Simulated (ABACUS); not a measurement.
# Al2O3: band-structure run

Al2O3 (P-3m1, 5 atoms in the cell), computed with Kohn-Sham DFT of a periodic cell, PBEsol, GBRV ultrasoft 1.5 PBEsol, no spin polarisation (ABACUS 3.10.1).

The structure derives from a Materials Project entry. It belongs to a series of runs on one base structure; here: bands on the converged density.

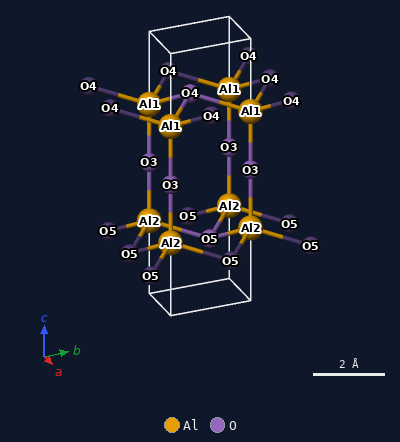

**Figure 1.** The structure (ball-and-stick view of the cell of the calculation, seen slightly off an axis; neighbours outside the cell are drawn fainter; atoms are numbered from 1 in the order of the input). An atom can appear more than once, as a periodic image.

### The input
```
INPUT_PARAMETERS
suffix              Al2O3
calculation         nscf
basis_type          pw
pseudo_dir          ./
symmetry            -1
dft_functional      pbesol
ecutwfc             40.0
pseudo_rcut         10
nspin               1
nbands              22
ks_solver           dav
smearing_method     fd
smearing_sigma      0.00367493
scf_thr             1e-08
scf_nmax            100
mixing_type         broyden
mixing_beta         0.7
ecutrho             320.0
init_chg            file
pw_diag_thr         1e-07
out_band            1
kpar                4
```

### File STRU
```
ATOMIC_SPECIES
Al 26.9815 al_pbesol_v1.uspp.F.UPF
O 15.9990 o_pbesol_v1.2.uspp.F.UPF

LATTICE_CONSTANT
1.8897261246

LATTICE_VECTORS
3.0174825440 0.0000000000 0.0000000000
-1.5087412720 2.6132165386 0.0000000000
0.0000000000 0.0000000000 7.5746360022

ATOMIC_POSITIONS
Direct

Al
0.0
2
0.0000000000 0.0000000000 0.7220490000 1 1 1
0.0000000000 0.0000000000 0.2779510000 1 1 1

O
0.0
3
0.0000000000 0.0000000000 0.5000000000 1 1 1
0.6666666667 0.3333333333 0.8005460000 1 1 1
0.3333333333 0.6666666667 0.1994540000 1 1 1
```

### File KPT
```
K_POINTS
12
Line
0.00000000 0.00000000 0.00000000 6 // G
0.50000000 0.00000000 0.00000000 6 // M
0.33333333 0.33333333 0.00000000 6 // K
0.00000000 0.00000000 0.00000000 6 // G
0.00000000 0.00000000 0.50000000 6 // A
0.50000000 0.00000000 0.50000000 6 // L
0.33333333 0.33333333 0.50000000 6 // H
0.00000000 0.00000000 0.50000000 1 // A
0.50000000 0.00000000 0.50000000 6 // L
0.50000000 0.00000000 0.00000000 1 // M
0.33333333 0.33333333 0.00000000 6 // K
0.33333333 0.33333333 0.50000000 1 // H
```

Run as:
```bash
OMP_NUM_THREADS=1 mpirun -np 4 abacus > log
```

### What the program printed
```
ABACUS v3.10.1

               Atomic-orbital Based Ab-initio Computation at UStc

 ------------------------------------------------------------------------------------

 READING GENERAL INFORMATION
                           global_out_dir = OUT.Al2O3/
                           global_in_card = INPUT
                               pseudo_dir = ./
                              orbital_dir =
                                    DSIZE = 4
                                    GSIZE = 1

 READING UNITCELL INFORMATION
                                    ntype = 2
                  lattice constant (Bohr) = 1.88973
              lattice constant (Angstrom) = 1

 READING ATOM TYPE 1
                               atom label = Al
                      L=0, number of zeta = 1
                      L=1, number of zeta = 1
                      L=2, number of zeta = 1
             number of atom for this type = 2

 READING ATOM TYPE 2
                               atom label = O
                      L=0, number of zeta = 1
                      L=1, number of zeta = 1
                      L=2, number of zeta = 1
             number of atom for this type = 3

                        TOTAL ATOM NUMBER = 5
DIRECT COORDINATES
    atom                   x                   y                   z     mag                  vx                  vy                  vz
taud_Al1            0.0000000000        0.0000000000        0.7220490000  0.0000        0.0000000000        0.0000000000        0.0000000000
taud_Al2            0.0000000000        0.0000000000        0.2779510000  0.0000        0.0000000000        0.0000000000        0.0000000000
taud_O1            0.0000000000        0.0000000000        0.5000000000  0.0000        0.0000000000        0.0000000000        0.0000000000
taud_O2            0.6666666667        0.3333333333        0.8005460000  0.0000        0.0000000000        0.0000000000        0.0000000000
taud_O3            0.3333333333        0.6666666667        0.1994540000  0.0000        0.0000000000        0.0000000000        0.0000000000

                          Volume (Bohr^3) = 403.068
                             Volume (A^3) = 59.7285

 Lattice vectors: (Cartesian coordinate: in unit of a_0)
             +3.01748                  +0                  +0
             -1.50874            +2.61322                  +0
                   +0                  +0            +7.57464
 Reciprocal vectors: (Cartesian coordinate: in unit of 2 pi/a_0)
            +0.331402           +0.191335                  -0
                   -0            +0.38267                  -0
                   +0                  -0            +0.13202
 The esolver type has been set to : ksdft_pw

                PAO radial cut off (Bohr) = 10

 Read in pseudopotential file is al_pbesol_v1.uspp.F.UPF
                     pseudopotential type = US
          exchange-correlation functional = PBEsol
                 nonlocal core correction = 1
                        valence electrons = 3
                                     lmax = 2
                           number of zeta = 2
                     number of projectors = 3
                           L of projector = 0
                           L of projector = 1
                           L of projector = 2
 XC functional updated to : pbesol
          exchange-correlation functional = PBESOL
                PAO radial cut off (Bohr) = 10

 Read in pseudopotential file is o_pbesol_v1.2.uspp.F.UPF
                     pseudopotential type = US
          exchange-correlation functional = PBEsol
                 nonlocal core correction = 1
                        valence electrons = 6
                                     lmax = 2
                           number of zeta = 2
                     number of projectors = 5
                           L of projector = 0
                           L of projector = 0
                           L of projector = 1
                           L of projector = 1
                           L of projector = 2
 XC functional updated to : pbesol
          exchange-correlation functional = PBESOL
     initial pseudo atomic orbital number = 20

 SETUP THE ELECTRONS NUMBER
            electron number of element Al = 3
      total electron number of element Al = 6
             electron number of element O = 6
       total electron number of element O = 18
            AUTOSET number of electrons:  = 24
                           occupied bands = 12
                                   NBANDS = 22
                                   NLOCAL = 45

 SETUP THE PLANE WAVE BASIS
 energy cutoff for charge/potential (unit:Ry) = 160
            fft grid for charge/potential = [ 24, 24, 60 ]
                        fft grid division = [ 1, 1, 1 ]
        big fft grid for charge/potential = [ 36, 36, 81 ]
                                     nbxx = 104976
                                     nrxx = 34560

 SETUP PLANE WAVES FOR CHARGE/POTENTIAL
                    number of plane waves = 13773
                         number of sticks = 361

 PARALLEL PW FOR CHARGE/POTENTIAL
     PROC   COLUMNS(POT)             PW
        1            361          13773
 --------------- sum -------------------
        1            361          13773
                            number of |g| = 751
                                  max |g| = 14.4726
                                  min |g| = 0

 energy cutoff for dense charge/potential (unit:Ry) = 320
      fft grid for dense charge/potential = [ 36, 36, 81 ]
                                     nrxx = 104976

 SETUP PLANE WAVES FOR dense CHARGE/POTENTIAL
                    number of plane waves = 38925
                         number of sticks = 721

 PARALLEL PW FOR dense CHARGE/POTENTIAL
     PROC   COLUMNS(POT)             PW
        1            721          38925
 --------------- sum -------------------
        1            721          38925
                            number of |g| = 1899
                                  max |g| = 28.9295
                                  min |g| = 0

----------- Double Check Mixing Parameters Begin ------------
mixing_type: broyden
mixing_beta: 0.7
mixing_gg0: 1
mixing_gg0_min: 0.1
mixing_ndim: 8
----------- Double Check Mixing Parameters End ------------

 SETUP K-POINTS
                                    nspin = 1
                                   nkstot = 57
K-POINTS DIRECT COORDINATES
 KPOINTS    DIRECT_X    DIRECT_Y    DIRECT_Z  WEIGHT
       1  0.00000000  0.00000000  0.00000000  1.0000
       2  0.08333333  0.00000000  0.00000000  1.0000
       3  0.16666667  0.00000000  0.00000000  1.0000
       4  0.25000000  0.00000000  0.00000000  1.0000
       5  0.33333333  0.00000000  0.00000000  1.0000
       6  0.41666667  0.00000000  0.00000000  1.0000
       7  0.50000000  0.00000000  0.00000000  1.0000
       8  0.47222222  0.05555555  0.00000000  1.0000
       9  0.44444444  0.11111111  0.00000000  1.0000
      10  0.41666666  0.16666666  0.00000000  1.0000
      11  0.38888889  0.22222222  0.00000000  1.0000
      12  0.36111111  0.27777778  0.00000000  1.0000
      13  0.33333333  0.33333333  0.00000000  1.0000
      14  0.27777778  0.27777778  0.00000000  1.0000
      15  0.22222222  0.22222222  0.00000000  1.0000
      16  0.16666666  0.16666666  0.00000000  1.0000
      17  0.11111111  0.11111111  0.00000000  1.0000
      18  0.05555555  0.05555555  0.00000000  1.0000
      19  0.00000000  0.00000000  0.00000000  1.0000
      20  0.00000000  0.00000000  0.08333333  1.0000
      21  0.00000000  0.00000000  0.16666667  1.0000
      22  0.00000000  0.00000000  0.25000000  1.0000
      23  0.00000000  0.00000000  0.33333333  1.0000
      24  0.00000000  0.00000000  0.41666667  1.0000
      25  0.00000000  0.00000000  0.50000000  1.0000
      26  0.08333333  0.00000000  0.50000000  1.0000
      27  0.16666667  0.00000000  0.50000000  1.0000
      28  0.25000000  0.00000000  0.50000000  1.0000
      29  0.33333333  0.00000000  0.50000000  1.0000
      30  0.41666667  0.00000000  0.50000000  1.0000
[... 27 further k points ...]

           k-point number in this process = 15
       minimum distributed K point number = 14

[... K-POINTS CARTESIAN COORDINATES: 15 rows ...]

[... K-POINTS DIRECT COORDINATES: 15 rows ...]

 SETUP PLANE WAVES FOR WAVE FUNCTIONS
     energy cutoff for wavefunc (unit:Ry) = 40
              fft grid for wave functions = [ 24, 24, 60 ]
                    number of plane waves = 2397
                         number of sticks = 109

 PARALLEL PW FOR WAVE FUNCTIONS
     PROC   COLUMNS(POT)             PW
        1            109           2397
 --------------- sum -------------------
        1            109           2397

 SETUP NONLOCAL PSEUDOPOTENTIALS IN PLANE WAVE BASIS
 Al non-local projectors:
 projector 1 L=0
 projector 2 L=1
 projector 3 L=2
 O non-local projectors:
 projector 1 L=0
 projector 2 L=0
 projector 3 L=1
 projector 4 L=1
 projector 5 L=2
      TOTAL NUMBER OF NONLOCAL PROJECTORS = 57

 Init Non-Local PseudoPotential table :
 Init Non-Local-Pseudopotential done.

                                     npwx = 1736

 Make real space PAO into reciprocal space.
       max mesh points in Pseudopotential = 713
     dq(describe PAO in reciprocal space) = 0.01
                                    max q = 763

 number of pseudo atomic orbitals for Al is 2
WARNING: norm of atomic wavefunction # 1 of atomic type Al is 0.99999, renormalized
WARNING: norm of atomic wavefunction # 2 of atomic type Al is 0.998843, renormalized

 number of pseudo atomic orbitals for O is 2

 -------------------------------------------
 NONSELF-CONSISTENT
 -------------------------------------------
                                 init_chg = file
 try to read charge from file
 Read in the charge density: OUT.Al2O3//Al2O3-CHARGE-DENSITY.restart

 PW ALGORITHM --------------- ION=   1  ELEC=   1--------------------------------
 k(1/57) Iter steps (avg)=12 threshold=1e-07
 k(2/57) Iter steps (avg)=27 threshold=1e-07
 k(3/57) Iter steps (avg)=13 threshold=1e-07
 k(4/57) Iter steps (avg)=12 threshold=1e-07
 k(5/57) Iter steps (avg)=14 threshold=1e-07
 k(6/57) Iter steps (avg)=29 threshold=1e-07
 k(7/57) Iter steps (avg)=29 threshold=1e-07
 k(8/57) Iter steps (avg)=17 threshold=1e-07
 k(9/57) Iter steps (avg)=12 threshold=1e-07
 k(10/57) Iter steps (avg)=12 threshold=1e-07
 k(11/57) Iter steps (avg)=12 threshold=1e-07
 k(12/57) Iter steps (avg)=11 threshold=1e-07
 k(13/57) Iter steps (avg)=11 threshold=1e-07
 k(14/57) Iter steps (avg)=11 threshold=1e-07
 k(15/57) Iter steps (avg)=21 threshold=1e-07
[... levels at 15 k points of this process ...]

 Density error is 0.00000000000
                          Error Threshold = 1.00000000000e-07
----------------------------------------------------------
     Energy           Rydberg                 eV
----------------------------------------------------------
 E_KohnSham     -110.5350936022      -1503.9071019538
 E_KS(sigma->0) -110.5350936022      -1503.9071019538
 E_Harris       -110.5350936022      -1503.9071019538
 E_band         -4.4358591612        -60.3529601185
 E_one_elec     -44.0791585482       -599.7277193006
 E_Hartree      36.0461082609        490.4324630733
 E_xc           -30.5304375317       -415.3879128642
 E_Ewald        -71.9716057833       -979.2239328623
 E_entropy(-TS) -0.0000000000        -0.0000000001
 E_descf        0.0000000000         0.0000000000
 E_exx          0.0000000000         0.0000000000
 E_Fermi        0.4415274565         6.0072892322
----------------------------------------------------------

 charge density convergence is achieved
 final etot is -1503.9071020 eV
 EFERMI = 6.0072892322 eV

 STATE ENERGY(eV) AND OCCUPATIONS    NSPIN == 1
 1/15 kpoint (Cartesian) = 0.0000 0.0000 0.0000 (1709 pws)
       1       -14.6803      0.0350877
       2       -14.4765      0.0350877
       3       -11.9267      0.0350877
       4       -1.07526      0.0350877
       5       0.344430      0.0350877
       6        1.15015      0.0350877
       7        1.15015      0.0350877
       8        1.16326      0.0350877
       9        1.16326      0.0350877
      10        2.52690      0.0350877
      11        4.84023      0.0350877
      12        4.84023      0.0350877
      13        7.05603    2.72834e-11
      14        9.04982    1.31243e-28
      15        12.0861    5.56218e-55
      16        15.2496    1.84992e-82
      17        15.2820    9.69018e-83
      18        16.7423        0.00000
      19        16.7423        0.00000
      20        17.1209        0.00000
      21        17.1209        0.00000
      22        20.9555        0.00000

 2/15 kpoint (Cartesian) = 0.027617 0.015945 0.0000 (1732 pws)
       1       -14.6245      0.0350877
       2       -14.4273      0.0350877
       3       -11.8975      0.0350877
       4       -1.04846      0.0350877
       5       0.372982      0.0350877
       6       0.867547      0.0350877
       7       0.906289      0.0350877
       8        1.09262      0.0350877
       9        1.12425      0.0350877
      10        2.54021      0.0350877
      11        4.60039      0.0350877
      12        4.80667      0.0350877
      13        7.47254    6.57913e-15
      14        9.31734    6.22891e-31
      15        12.1111    3.37632e-55
      16        14.8576    4.69906e-79
      17        15.4333    4.69403e-84
      18        16.6084        0.00000
      19        16.7959        0.00000
      20        16.9006        0.00000
      21        17.3270        0.00000
      22        20.7055        0.00000

 3/15 kpoint (Cartesian) = 0.055234 0.031889 0.0000 (1736 pws)
       1       -14.4669      0.0350877
       2       -14.2893      0.0350877
       3       -11.8177      0.0350877
       4       -1.04851      0.0350877
       5      0.0767602      0.0350877
       6       0.405099      0.0350877
       7       0.551889      0.0350877
       8       0.951362      0.0350877
       9        1.00870      0.0350877
      10        2.52551      0.0350877
      11        4.09919      0.0350877
      12        4.71573      0.0350877
      13        8.39881    5.92439e-23
      14        9.91582    3.94491e-36
      15        12.0822    6.01156e-55
      16        14.1250    1.08469e-72
      17        15.6072    1.44887e-85
      18        16.0273        0.00000
      19        16.7237        0.00000
      20        17.2911        0.00000
      21        17.8950        0.00000
      22        19.3399        0.00000

 4/15 kpoint (Cartesian) = 0.082851 0.047834 0.0000 (1736 pws)
       1       -14.2374      0.0350877
       2       -14.0922      0.0350877
       3       -11.7084      0.0350877
       4       -1.33892      0.0350877
       5      -0.753610      0.0350877
       6       0.182460      0.0350877
       7       0.669914      0.0350877
       8       0.772203      0.0350877
       9       0.852310      0.0350877
      10        2.43192      0.0350877
      11        3.59180      0.0350877
      12        4.59343      0.0350877
      13        9.42497    7.23717e-32
      14        10.2901    2.21261e-39
      15        12.0576    9.84534e-55
      16        13.5308    1.57229e-67
      17        15.1549    1.23000e-81
      18        16.2158        0.00000
      19        16.7360        0.00000
      20        17.6670        0.00000
      21        18.1529        0.00000
      22        18.6573        0.00000

 5/15 kpoint (Cartesian) = 0.11047 0.063778 0.0000 (1730 pws)
       1       -13.9871      0.0350877
       2       -13.8849      0.0350877
       3       -11.6000      0.0350877
       4       -1.87642      0.0350877
       5       -1.50683      0.0350877
       6       0.302709      0.0350877
       7       0.603606      0.0350877
       8       0.701111      0.0350877
       9       0.826922      0.0350877
      10        2.23490      0.0350877
      11        3.24553      0.0350877
      12        4.47349      0.0350877
      13        9.86442    1.10288e-35
      14        10.4560    8.01132e-41
      15        12.3006    7.62467e-57
      16        13.2772    2.51030e-65
      17        15.0577    8.58708e-81
      18        15.8279    1.75429e-87
      19        16.3930        0.00000
      20        17.8087        0.00000
      21        17.9705        0.00000
      22        19.2995        0.00000

 6/15 kpoint (Cartesian) = 0.13808 0.079723 0.0000 (1722 pws)
       1       -13.7836      0.0350877
       2       -13.7300      0.0350877
       3       -11.5226      0.0350877
       4       -2.31373      0.0350877
       5       -2.02325      0.0350877
       6       0.419581      0.0350877
       7       0.485668      0.0350877
       8       0.593955      0.0350877
       9        1.06978      0.0350877
      10        1.94921      0.0350877
      11        3.10384      0.0350877
      12        4.38721      0.0350877
      13        9.49739    1.70033e-32
      14        10.8606    2.45237e-44
      15        12.6541    6.47715e-60
      16        13.4071    1.86763e-66
      17        14.8811    2.94053e-79
      18        15.3304    3.67447e-83
      19        15.9089    3.47708e-88
      20        17.7869        0.00000
      21        18.0938        0.00000
      22        19.4905        0.00000

[... levels at 9 further k points ...]

 --------------------------------------------
 !FINAL_ETOT_IS -1503.907101953841 eV
 --------------------------------------------

 Output bands in file: OUT.Al2O3/BANDS_1.dat
```

### Standard output
```
ABACUS v3.10.1

               Atomic-orbital Based Ab-initio Computation at UStc

 dft_functional readin is: pbesol
 dft_functional in pseudopot file is: PBEsol
 Please make sure this is what you need
 dft_functional readin is: pbesol
 dft_functional in pseudopot file is: PBEsol
 Please make sure this is what you need
 UNIFORM GRID DIM        : 24 * 24 * 60
 UNIFORM GRID DIM(BIG)   : 36 * 36 * 81
 UNIFORM GRID DIM(DENSE) : 36 * 36 * 81
 ---------------------------------------------------------
 ---------------------------------------------------------
 SPIN    KPOINTS         PROCESSORS  THREADS
 1       57              4           4
 ---------------------------------------------------------
 Use plane wave basis
 ---------------------------------------------------------
 ELEMENT NATOM       XC
 Al      2
 O       3
 ---------------------------------------------------------
 Initial plane wave basis and FFT box
 ---------------------------------------------------------
 -------------------------------------------
 NONSELF-CONSISTENT :
 -------------------------------------------
 START CHARGE      : file
 ITER       ETOT/eV          EDIFF/eV         DRHO     TIME/s
 DA1     -1.50390710e+03   0.00000000e+00   0.0000e+00   3.85
```

### Results in brief

| quantity | value |
| --- | --- |
| outcome | converged |
| space group (tolerance 0.01 Å) | P-3m1 (164) |
| electrons treated | 24 |
| gap on the band path | 2.22 eV |
| hardware | 4 threads of AMD EPYC (Zen 3), 32 GiB of memory available, shared host |
| wall time | 9.1 s (CPU time 32 s) |
| peak memory | 0.68 GiB |
